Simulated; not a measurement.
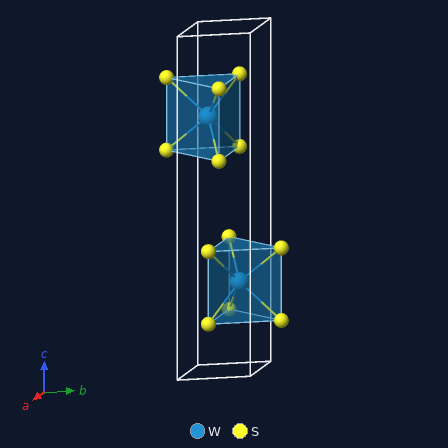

System: WS₂, space group P6_3/mmc (No. 194). The picture shows the conventional cell.

The given structure:
```
CELL_PARAMETERS angstrom
3.18778 0.00000 0.00000
-1.59389 2.76069 0.00000
0.00000 0.00000 14.87128
ATOMIC_POSITIONS crystal
W 0.33333 0.66667 0.25000
W 0.66667 0.33333 0.75000
S 0.33333 0.66667 0.64435
S 0.66667 0.33333 0.14435
S 0.33333 0.66667 0.85565
S 0.66667 0.33333 0.35565
```

Input of one of the runs behind the figure:
```
crystal:
  lattice:
    - [3.0435003529, 0.0, 0.0]
    - [-1.5217501765, 2.6357486221, 0.0]
    - [0.0, 0.0, 11.4565928016]
  atoms:
    - { symbol: W, position: [0.3333333333, 0.6666666667, 0.25] }
    - { symbol: W, position: [0.6666666667, 0.3333333333, 0.75] }
    - { symbol: S, position: [0.3333333333, 0.6666666667, 0.6158942885] }
    - { symbol: S, position: [0.6666666667, 0.3333333333, 0.1158942885] }
    - { symbol: S, position: [0.3333333333, 0.6666666667, 0.8841057115] }
    - { symbol: S, position: [0.6666666667, 0.3333333333, 0.3841057115] }
basis:
  ecutwfc: 420
kpoints:
  mp_grid: { grid: [12, 12, 4] }
hamiltonian:
  xc: pbe
scf:
  occupations: { method: gaussian, width: 0.02 }
output:
  forces: true
  stress: true
  eigenvalues: true
relax:
  adjacent_minimum: "off"
  f_tol: 0.008
  max_steps: 50
  cell: { stress_tol: 0.08, p_target: 15.0 }
```

Command:
```bash
dft run input.yaml --threads 1 --pin off --max-ram 2560MiB --backend cpu --events-out ev --progress --plain --runs-dir out
```

Computed with an electronic-structure code: volume, enthalpy and cell of a crystal along a series of hydrostatic pressures at zero temperature, keeping its symmetry; changes are against the given cell; the k mesh follows the cell and the gap; plane waves with PAW datasets, Γ-centred k mesh; energies extrapolated to zero smearing. Level: PBE, no spin polarisation.

- wave cutoff: 420 eV
- occupations: Gaussian
- k mesh at zero pressure: 12×12×2
- smearing width at zero pressure: 0.02 eV

The change of b equals the change of a.

Describe the result: the volume change, change of a, change of c and enthalpy change against applied pressure. The applied pressure takes the values 0, 3, 8, 15, 30, 60 GPa.

The volume change falls from 0.00 % at applied pressure 0 GPa to −41.87 % at 60 GPa. The change of a falls from 0.00 % at applied pressure 0 GPa to −9.26 % at 60 GPa. The change of c falls from 0.00 % at applied pressure 0 GPa to −29.41 % at 60 GPa. The enthalpy change rises from 0.00 eV/atom at applied pressure 0 GPa to 5.49 eV/atom at 60 GPa.

| applied pressure (GPa) | volume change (%) | change of a (%) | change of c (%) | enthalpy change (eV/atom) |
| --- | --- | --- | --- | --- |
| 0 | 0.00 | 0.00 | 0.00 | 0.00 |
| 3 | −17.99 | −0.79 | −16.68 | 0.35 |
| 8 | −23.93 | −1.95 | −20.88 | 0.89 |
| 15 | −28.52 | −3.30 | −23.57 | 1.59 |
| 30 | −34.60 | −5.70 | −26.46 | 2.98 |
| 60 | −41.87 | −9.26 | −29.41 | 5.49 |

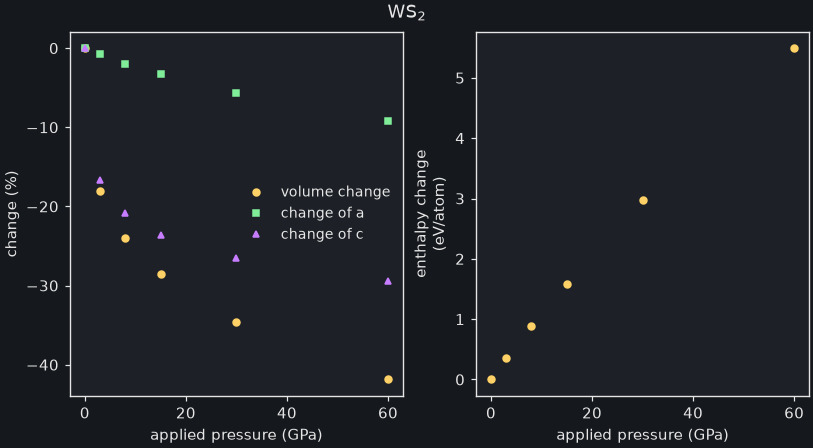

Keep in mind: a crossing between the sampled k points may be missed; weakly bound, no dispersion correction.

Cost: 5 of the runs behind this (inputs of 6 atoms) took 47 to 56 s of wall time each (median 50 s), on one thread of Arm Neoverse V2. The hosts were shared with other jobs. The program was a development build.
